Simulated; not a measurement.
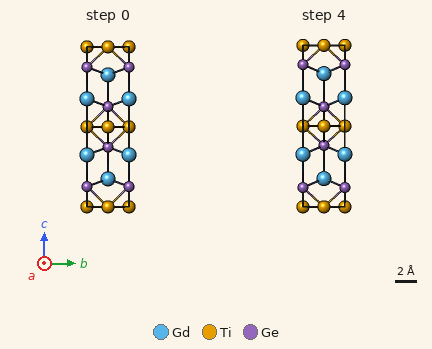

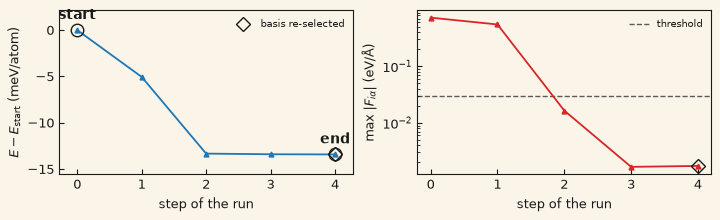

First and last geometry of a relaxation of a crystal of GdTiGe (built on the GdTiGe-type type) (coarse preliminary run), with the history of the run. Style: ball-and-stick. Shown: the conventional cell (2 times the calculation's cell), along the a axis. Lengths and directions refer to the drawn axes.

These are results of an electronic-structure code, DFT PBE, scalar-relativistic, plane waves, PAW, not measurements. (plane-wave cutoff 420 eV; k-point mesh 8 × 8 × 8; occupations gaussian; smearing width 0.05 eV; collinear spin; cell and atoms relaxed; force threshold 0.03 eV/Å; at most 60 steps)

> Did the run converge, and what did it change?

It converged. After 3 accepted moves (4 points after the start) the energy has fallen by 13.4 meV per atom. Largest force component: 0.73 eV/Å at the start, 0.0017 eV/Å at the end. Pressure: 0.15 GPa at the start and 0.02 GPa at the end. The SCF was repeated once at an unchanged geometry on a basis and grid sized afresh for the cell, which shifted the energy by less than 0.05 meV per atom at most. The largest moves relative to the cell, 0.11 Å, are those of Ge atoms. Gd and Ti stay in place. The volume changes by +0.4 %, with a = b 4.079 → 4.068 Å (−0.3 %), c 15.505 → 15.657 Å (+1.0 %). Near-neighbour distances that change, for instance: Gd–Ge 3.075 → 3.213 Å, Ge–Ti 2.833 → 2.765 Å, Gd–Ge 2.979 → 3.004 Å, Gd–Ti 3.393 → 3.414 Å. Bond angles that change, for instance: Ge–Gd–Ge 151.0° → 146.4°, Ge–Gd–Ge 104.5° → 106.8°. The space group stays I4/mmm (No. 139). Cost: 110 s on 4 threads of Intel(R) Xeon(R) Platinum 8259CL CPU @ 2.50GHz (Skylake/Cascade Lake) (shared host), peak memory 1.4 GiB.
